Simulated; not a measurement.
# Al₈In₇SnSb₁₆ (cell with a defect): what the fields show

The calculation's input:

```
crystal:
  lattice:
    - [0.0, -9.0766373443, -6.430710872]
    - [9.0766373443, 0.0, 6.430710872]
    - [-9.0766373443, 0.0, 6.430710872]
  atoms:
    - { symbol: Al, position: [0.5, 0.0, 0.5] }
    - { symbol: Al, position: [1.0, 0.25, 0.75] }
    - { symbol: Al, position: [0.5, 0.25, 0.25] }
    - { symbol: Al, position: [0.5, 0.75, 0.75] }
    - { symbol: Al, position: [1.0, 0.0, 0.0] }
    - { symbol: Al, position: [1.0, 0.5, 0.5] }
    - { symbol: Al, position: [0.5, 0.5, 0.0] }
    - { symbol: Al, position: [1.0, 0.75, 0.25] }
    - { symbol: Sn, position: [0.25, 0.25, 0.5], spin: 0.2 }
    - { symbol: In, position: [0.75, 0.5, 0.75] }
    - { symbol: In, position: [0.25, 0.5, 0.25] }
    - { symbol: In, position: [0.25, 0.0, 0.75] }
    - { symbol: In, position: [0.75, 0.25, 0.0] }
    - { symbol: In, position: [0.75, 0.75, 0.5] }
    - { symbol: In, position: [0.25, 0.75, 0.0] }
    - { symbol: In, position: [0.75, 0.0, 0.25] }
    - { symbol: Sb, position: [0.25, 0.2411932669, 0.2411932669], spin: 0.2 }
    - { symbol: Sb, position: [0.75, 0.4911932669, 0.4911932669] }
    - { symbol: Sb, position: [0.25, 0.4911932669, 0.9911932669] }
    - { symbol: Sb, position: [0.25, 0.9911932669, 0.4911932669], spin: 0.2 }
    - { symbol: Sb, position: [0.75, 0.2411932669, 0.7411932669] }
    - { symbol: Sb, position: [0.75, 0.7411932669, 0.2411932669] }
    - { symbol: Sb, position: [0.25, 0.7411932669, 0.7411932669] }
    - { symbol: Sb, position: [0.75, 0.9911932669, 0.9911932669] }
    - { symbol: Sb, position: [0.5, 0.5088067331, 0.7588067331], spin: 0.2 }
    - { symbol: Sb, position: [1.0, 0.7588067331, 0.0088067331] }
    - { symbol: Sb, position: [0.5, 0.7588067331, 0.5088067331] }
    - { symbol: Sb, position: [0.5, 0.2588067331, 0.0088067331] }
    - { symbol: Sb, position: [1.0, 0.5088067331, 0.2588067331] }
    - { symbol: Sb, position: [1.0, 0.0088067331, 0.7588067331] }
    - { symbol: Sb, position: [0.5, 0.0088067331, 0.2588067331] }
    - { symbol: Sb, position: [1.0, 0.2588067331, 0.5088067331], spin: 0.2 }
  host:
    lattice:
      - [4.5383186722, 0.0, 0.0]
      - [0.0, 4.5383186722, 0.0]
      - [0.0, 0.0, 6.430710872]
    atoms:
      - { symbol: Al, position: [0.0, 0.0, 0.0] }
      - { symbol: In, position: [0.5, 0.5, 0.5] }
      - { symbol: Sb, position: [0.0, 0.5, 0.2323865338] }
      - { symbol: Sb, position: [0.5, 0.0, 0.7676134662] }
basis:
  ecutwfc: 420
  xc_grid: 2
kpoints:
  mp_grid: { grid: [3, 3, 3], shift: [0.0, 0.0, 0.0] }
hamiltonian:
  xc: pbe
scf:
  occupations: { method: gaussian, width: 0.02 }
output:
  forces: true
  stress: false
  eigenvalues: true
  populations: true
  charged_corrections:
    defect_position: [0.25, 0.25, 0.5]
    epsilon: [[18.0148, 0.0, 0.0], [0.0, 18.0148, 0.0], [0.0, 0.0, 16.9512]]
  write_density: true
  write_potential: true
  elf: true
  volumetric_format: npy
magnetization:
  spin_polarized: true
relax:
  adjacent_minimum: "off"
  f_tol: 0.025
  max_steps: 45
```

Command:

```sh
dft run input.yaml --threads 4 --pin off --max-ram 8192MiB --backend cpu --events-out ev --progress --plain --runs-dir out
```

The fields are those of the relaxed geometry.

The program warned that a starting moment wasn't kept; spin-polarised, but the moments vanished.

These are results of DFT PBE, scalar-relativistic, plane waves, PAW, not measurements.

The density is the valence pseudo-density of a PAW calculation; it isn't the true density close to the nuclei.

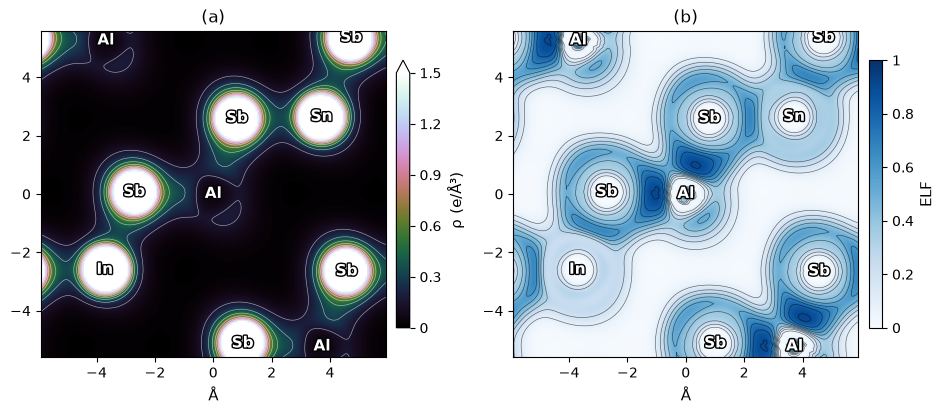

Figure 1. (a) valence pseudo-density; (b) electron localisation function on the (11̄0) plane of the calculation cell.

Interpret the plot.

The plane passes through Al, Sn, In and Sb nuclei. Al–Sb (2.72 Å): ρ at the midpoint is about 0.38 e/Å³; the ELF peaks at about 0.90 between the atoms. In–Sb (2.85 Å): ρ is about 0.34 e/Å³ halfway; the ELF peaks at about 0.65 between the atoms. Sn–Sb (2.90 Å): ρ is about 0.34 e/Å³ halfway; the ELF peaks at about 0.65 between the atoms. Between the atoms the lowest density in this plane is 0.009 e/Å³.

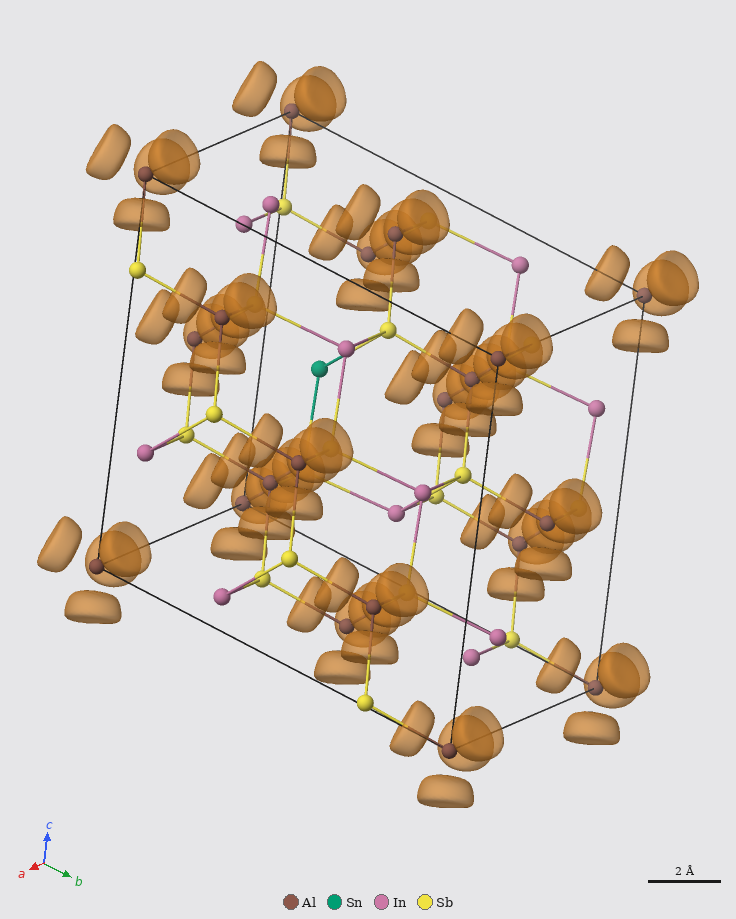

Figure 2. Isosurface of the electron localisation function at 0.7 (orange), seen slightly off an axis. Core shells and regions of very low density are left out. Sticks mark near contacts.

Identify the bonds, lone pairs and shells in this picture.

At this value the surface marks out 32 regions between bonded Al–Sb atoms, counted in one cell of 32 atoms. Regions shared between cells count once. Profiles from the grid: Al–Sb (2.71 Å): the ELF peaks at about 0.90 between the atoms. In–Sb (2.84 Å): the ELF peaks at about 0.65 between the atoms.

Metal or insulator at this level of theory?

It has no gap at the Fermi level at this level of theory.

The PBE relaxation behind this (32 atoms in its input) took 7.4 min of wall time on 4 threads of Arm Neoverse V2, with a peak memory of 5.3 GiB. The machine was shared with other jobs. The program was a development build.
